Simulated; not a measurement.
A series of calculations on BeI$_{2}$

## 1. Relaxation

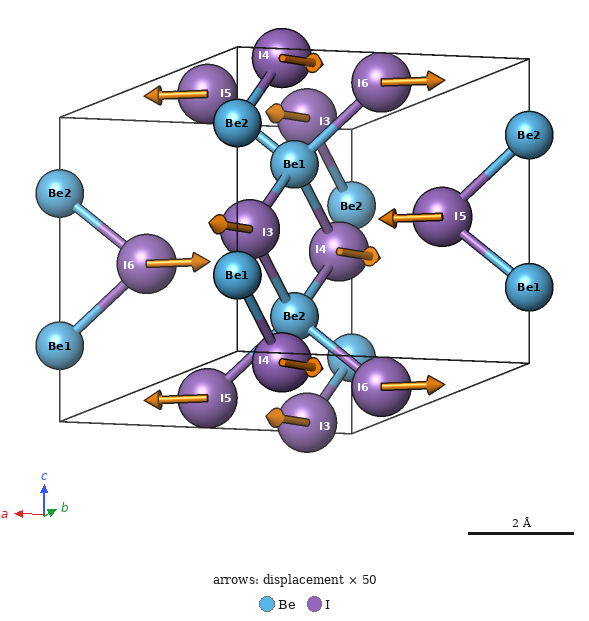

This is a relaxation of crystalline BeI2 (set up in Ibam). The starting structure is drawn; orange arrows show the displacements (the part carried along by the change of the cell is left out), 50 times their true length.

A ball-and-stick model of the conventional cell (2 times the calculation's cell), seen from a free direction. Lengths and directions refer to the drawn axes.

Case: volume × 0.97, shape and atoms relaxed.

Theory: DFT PBE+D3(BJ), scalar-relativistic, plane waves, PAW.

Input file:
```yaml
crystal:
  lattice:
    - [-2.9488405171, 5.5586529501, 2.9506020601]
    - [2.9488405171, -5.5586529501, 2.9506020601]
    - [2.9488405171, 5.5586529501, -2.9506020601]
  atoms:
    - { symbol: Be, position: [0.25, 0.25, 0.0] }
    - { symbol: Be, position: [0.75, 0.75, 0.0] }
    - { symbol: I, position: [0.1192886739, 0.2253147798, 0.3446034536] }
    - { symbol: I, position: [0.8807113261, 0.7746852202, 0.6553965464] }
    - { symbol: I, position: [0.3807113261, 0.7253147798, 0.1060261059] }
    - { symbol: I, position: [0.6192886739, 0.2746852202, 0.8939738941] }
basis:
  ecutwfc: 420
kpoints:
  mp_grid: { grid: [6, 6, 6] }
hamiltonian:
  xc: pbe
  dispersion: d3bj
scf:
  occupations: { method: gaussian, width: 0.02 }
output:
  forces: true
  stress: true
  eigenvalues: true
relax:
  adjacent_minimum: "off"
  f_tol: 0.01
  max_steps: 30
  cell: { stress_tol: 0.1, fix: [volume] }
```

Command:
```bash
dft run input.yaml --threads 1 --pin off --max-ram 2560MiB --backend cpu --events-out ev --progress --plain --runs-dir out
```

Atoms of which element are displaced furthest, and by how much?

Answer. Iodine: up to 0.026 Å, against 0.000 Å for beryllium.

What happened in the run?

Answer. The largest moves relative to the cell, 0.026 Å, are those of I3, I4, I5 and I6. I5 goes along [3 −1 0]. Be stays in place. The drawn cell changes at constant volume: a 5.898 → 5.868 Å (−0.5 %), b 11.117 → 11.126 Å (+0.1 %), c 5.901 → 5.926 Å (+0.4 %). Some distances before and after: Be1–I3 2.388 → 2.408 Å. The space group stays Ibam (No. 72). Over 3 accepted moves (5 points after the start) the energy falls by 2.2 meV per atom. Largest force component: 0.18 eV/Å at the start, 0.00077 eV/Å at the end. Pressure: 1.02 GPa at the start and 0.31 GPa at the end. The line search rejected the trial step at point 3 of the run, counted from 0. The SCF was repeated once at an unchanged geometry on a basis and grid sized afresh for the cell, which shifted the energy by less than 0.05 meV per atom at most. The run took 5.7 min on 1 thread of Intel(R) Xeon(R) Processor @ 2.50GHz (Skylake/Cascade Lake) (shared host), peak memory 0.65 GiB.

## 2. Relaxation

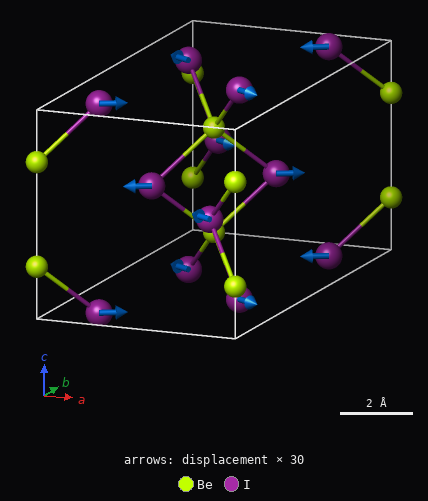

This is a relaxation of a crystal of BeI₂ (set up in Ibam). The starting structure is drawn; blue arrows show the displacements (the part carried along by the change of the cell is left out), 30 times their true length.

The picture is a ball-and-stick view of the conventional cell (2 times the calculation's cell), seen slightly off an axis. Lengths and directions refer to the drawn axes.

These are results of DFT PBE+D3(BJ), scalar-relativistic, plane waves, PAW, not measurements. Set-up: plane-wave cutoff 420 eV; k-point mesh 6 × 6 × 6; occupations gaussian; smearing width 0.02 eV; no spin polarisation; cell and atoms relaxed; force threshold 0.005 eV/Å; at most 80 steps.

### Atoms of which element are displaced furthest, and by how much?

Iodine: up to 0.027 Å, against 0.000 Å for beryllium.

### What did the optimiser do to the structure, and how much energy did it gain?

The largest moves relative to the cell, 0.027 Å, are those of I atoms. Be stays in place. The volume changes by −3.1 %, with a 6.025 → 5.958 Å (−1.1 %), b 11.316 → 11.231 Å (−0.8 %), c 6.035 → 5.961 Å (−1.2 %). Near-neighbour distances that change, for instance: Be–I 2.417 → 2.412 Å. The space group stays Ibam (No. 72). After 3 accepted moves (5 points after the start) the energy has fallen by 1.0 meV per atom. Largest force component: 0.0075 eV/Å at the start, 0.0018 eV/Å at the end. Pressure: −0.28 GPa at the start and 0.01 GPa at the end. The line search rejected the trial step at point 2 of the run, counted from 0. At 1 point the geometry stayed and the basis and grid were re-selected for the new cell (energy shift of 0.1 meV per atom at most each time). Cost: 5.5 min on 1 thread of Intel(R) Xeon(R) Processor @ 2.50GHz (Skylake/Cascade Lake), on a shared host, peak memory 0.67 GiB.

## 3. A change

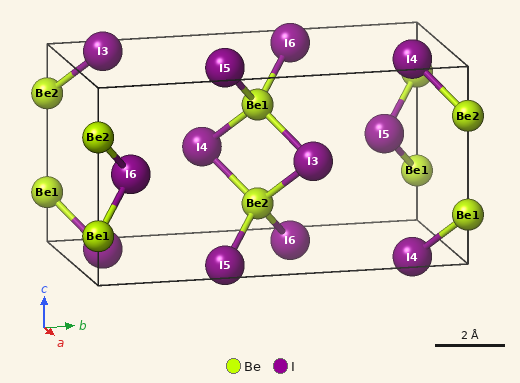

The starting point is solid BeI2 (set up in Ibam). The picture is a ball-and-stick view of the conventional cell (2 times the calculation's cell), seen slightly off an axis. Lengths and directions refer to the drawn axes.

Method: DFT PBE+D3(BJ), scalar-relativistic, plane waves, PAW. Settings: plane-wave cutoff 420 eV; k-point mesh 6 × 6 × 6; occupations gaussian; smearing width 0.02 eV; no spin polarisation.

The variant: The volume is changed by +3.0 %. The cell's shape and the atoms are relaxed at that volume.

What is the effect?

Answer. The volume changes by +3.0 %, with a 5.958 → 6.025 Å (+1.1 %), b 11.231 → 11.360 Å (+1.2 %), c 5.961 → 6.002 Å (+0.7 %). The largest moves relative to the cell, 0.024 Å, are those of I3, I4, I5 and I6. I6 goes along [3 −1 0]. Be stays in place. Some distances before and after: Be–I 2.412 → 2.417 Å. The space group stays Ibam (No. 72). The energy changes by less than 1 meV per atom. The pressure goes from 0.0 to −0.3 GPa.
